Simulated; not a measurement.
# A point defect in SnO: what the electrons do

Supercell: a = 10.95 Å, b = 10.95 Å, c = 11.60 Å, α = 118.18°, β = 90.00°, γ = 90.00°.

Method: DFT PBE, scalar-relativistic, plane waves, PAW.

Core electrons are frozen (PAW), so the maps are meaningful between the atoms, not at the nuclei.

### 1. The defect

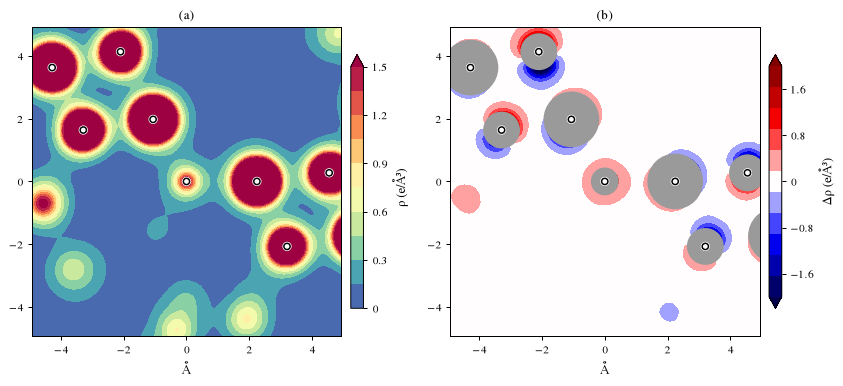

A point defect in SnO, in a 64-site supercell (relaxed): (a) valence pseudo-density and (b) its difference from the perfect crystal, on a plane through the defect site (centre) and two of its neighbours; periodic copies of the defect may show near the edges. Circles mark nuclei; grey discs cover the cores in (b).

Host space group Cmce; k mesh 1×1×1 (Γ alone, too coarse to place levels well against the band edges), Gaussian smearing of 0.05 eV; spin-polarised. The host cell comes from a database of computed structures, not from a measurement. The defect started at one place with small seeded moments; other sites and spin states weren't tried.

**Which defect is it: a tin vacancy, interstitial Li or interstitial H?**

Interstitial H: the cell holds an extra atom off the host sites. Counted by group (filled d shells left out), the cell holds 1 valence electron more than the perfect one, and no moment. The electron count is odd, yet no moment remains: both spins share partly filled bands (by smearing, or filled at some k-points only), which isn't shown to be the ground state.

### 2. States near the Fermi level

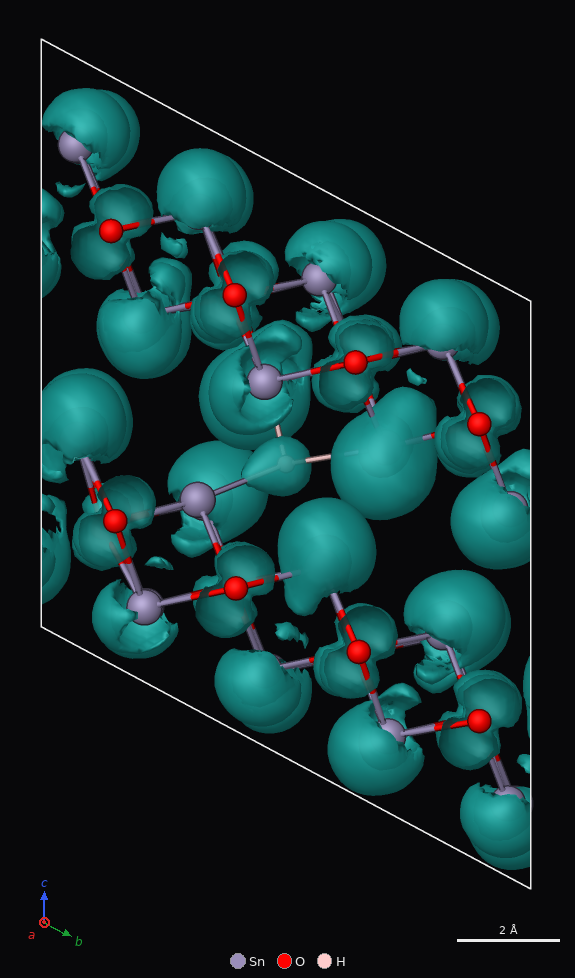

Interstitial H in SnO (64-site supercell, relaxed). Density of the Kohn–Sham states between −0.03 and +0.03 eV from the Fermi level, scaled to one electron: teal surface at 0.002 1/Å³, in the supercell (defect at the centre) seen along the a axis.

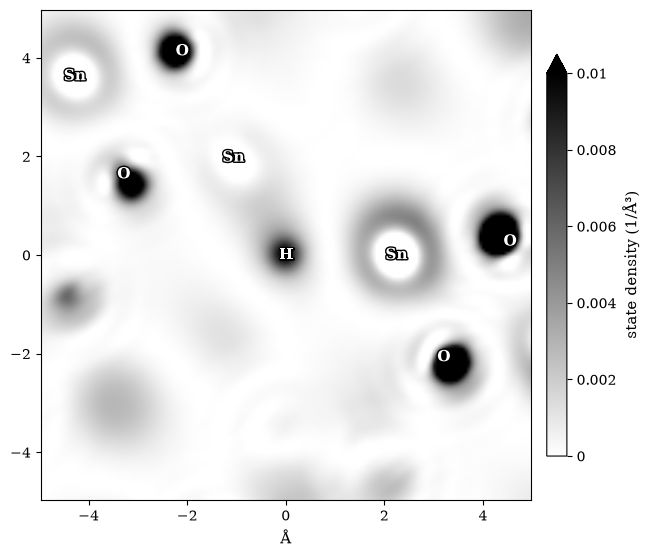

Second picture: a map on a plane through the defect site (centre) and two of its neighbours; periodic copies of the defect may show near the edges.

**Is this a localised defect state, and where does it sit?**

The summed density of these states is spread over much of the cell: under 10 % lies on the four atoms within 2.3 Å of the site, out of 65.
Shares are sums over atomic cells sized by the Bader volumes.
Projected on a minimal set of atomic orbitals, a measure other than the cells, its character is O 2p (50 %) and Sn 5s (45 %).
The window holds 2 spin-orbitals, partly filled.
The perfect supercell's gap on this k mesh is 0.5 eV (semilocal functionals narrow gaps, and a coarse mesh can miss the band edges).
The defect cell has no gap at its Fermi level, and these states belong to a host band.

### 3. Another window

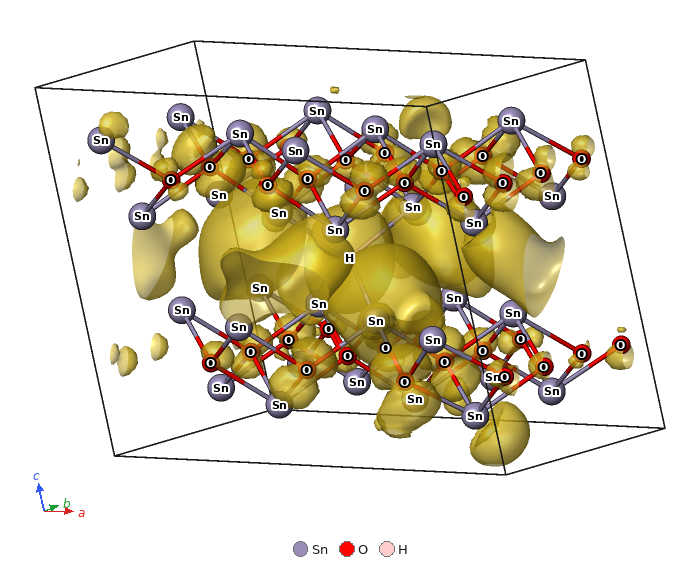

Interstitial H in SnO (64-site supercell, relaxed). Density of the Kohn–Sham states between −0.37 and −0.31 eV from the Fermi level, scaled to one electron: yellow surface at 0.002 1/Å³, in the supercell (defect at the centre) seen slightly off an axis.

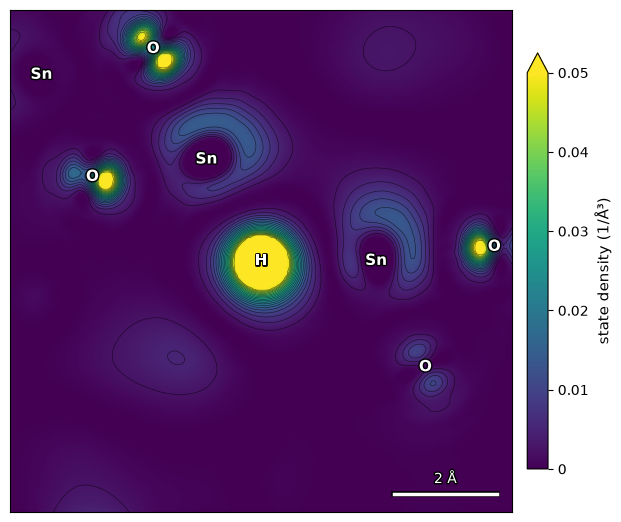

The same field as a map on a plane through the defect site (centre) and two of its neighbours; periodic copies of the defect may show near the edges.

**Is this a localised defect state, and where does it sit?**

The summed density of these states is partly localised: about 60 % of it stands above the even share that like atoms far from the site hold, and about 40 % lies on the four atoms within 2.3 Å of the site, out of 65. The largest shares are on the H atom at the site (15 %) and three Sn atoms 2.2 Å from the site (25 % together).
Shares are sums over atomic cells sized by the Bader volumes.
The cell has no gap at its Fermi level, and in so small a cell a shallow state also piles up near the site, so this doesn't show a bound level.
Projected on a minimal set of atomic orbitals, a measure other than the cells, its character is Sn 5p (40 %), Sn 5s (20 %) and O 2p (20 %).
The window holds 2 spin-orbitals, filled.
The perfect supercell's gap on this k mesh is 0.5 eV (semilocal functionals narrow gaps, and a coarse mesh can miss the band edges).

### 4. Changing the charge

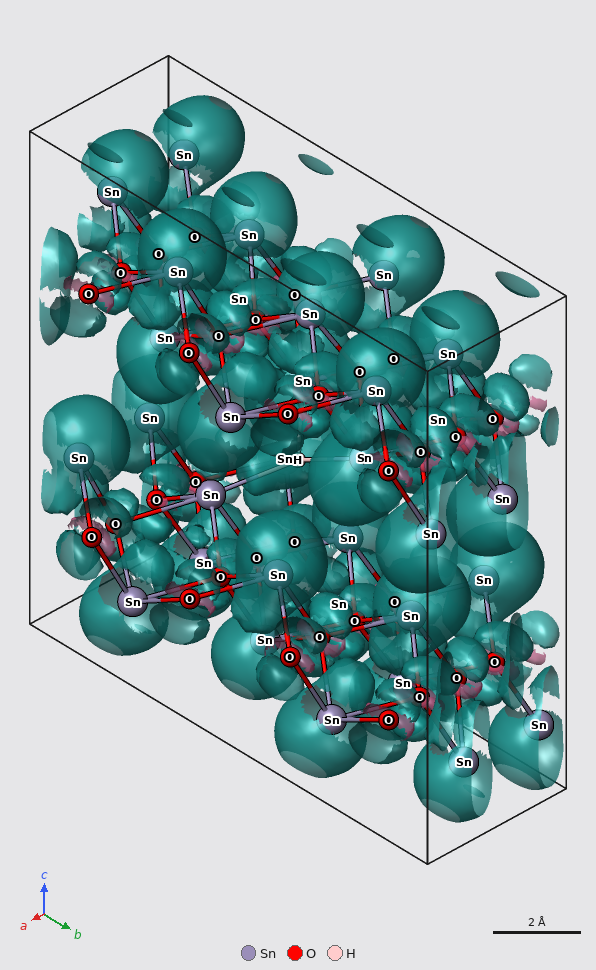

*Interstitial H in SnO (64-site supercell, charge +1 at the neutral defect's positions). Change of density from the neutral defect, for each electron removed, positive where density is lost: teal surfaces at +0.0015 and pink ones at −0.0015 1/Å³, in the supercell (defect at the centre) seen slightly off an axis (the regions close to the nuclei are left out). Cores are masked to 0.9 Å (Sn), 0.6 Å (O) and 0.4 Å (H).*

Host space group Cmce; k mesh 1×1×1 (Γ alone, too coarse to place levels well against the band edges), Gaussian smearing of 0.05 eV; spin-polarised; the charge is compensated by a uniform background, with no correction for the cell's size. The H atom has relaxed 0.8 Å away from where it was put; distances are from its end position. The host cell comes from a database of computed structures, not from a measurement. The defect started at one place with small seeded moments; other sites and spin states weren't tried.

**Where does the charge come from or go?**

The map is the change of the whole density, so it holds the host's screening as well as the carrier: under 10 % of it stands above the even share that like atoms far from the site hold, and under 10 % lies on the four atoms within 2.3 Å of the site, out of 65.
Shares are sums over atomic cells sized by the Bader volumes.
Neither charge state keeps a moment in this calculation; in the one with an odd electron count both spins share partly filled bands, which isn't shown to be the ground state.
The neutral cell has no gap at its Fermi level: its highest electrons sit in a partly filled band, so moments needn't be whole; PBE's narrow gaps, its spreading of carriers and the small cell can add to this.

Timing: 5 timed runs behind this (inputs of 64 to 65 atoms) took 4.1 to 95 s of wall time each (median 58 s), on 8 threads of Intel Xeon 6975P-C (Granite Rapids). Launch command: `dft run input.yaml --threads 8 --pin off --max-ram 16384MiB --backend cpu --events-out ev --progress --plain --runs-dir out`. The machines were shared, so the times are rough. The program was a development build.
